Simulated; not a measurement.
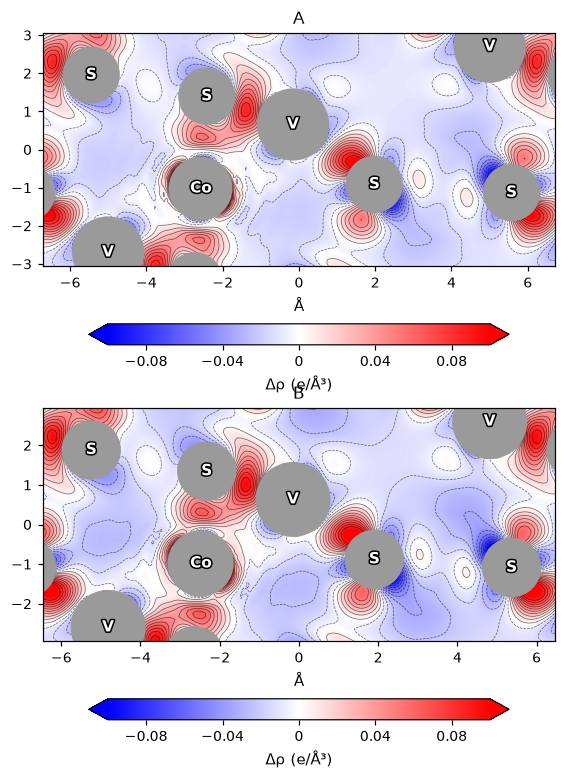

V₂CoS₄: deformation density on the (010) plane of the conventional cell at two volumes, with the same fractional coordinates and one colour scale. Grey discs cover the cores.

Space group C2/m; not relaxed (largest force 0.6 eV/Å); spin-polarised. The cell comes from a database of computed structures, not from a measurement.

All numbers below come from DFT LDA, scalar-relativistic, plane waves, PAW.

How do the two volumes compare, and how does the bonding charge respond?

Answer. A is the larger cell: A has 112 % of the volume of B.
From B to A, Co–S goes from 2.33 to 2.42 Å, and Δρ at its midpoint from +0.06 to +0.05 e/Å³.
The pressure is −12 GPa in B and −21 GPa in A.
Bader charges in B: V +1.24, Co +0.54 and S −0.76 e; in A: V +1.27, Co +0.58 and S −0.78 e.
The rearranged charge is 0.18 e an atom in B and 0.18 e in A.
The net moment is 0.00 μB a cell in B and 0.75 μB in A.
The scaled cell isn't relaxed: forces reach 1.3 eV/Å.

Run times: 2.9 min (base cell) and 4.3 min (scaled cell), on 2 threads of Arm Neoverse N1, on a shared host.
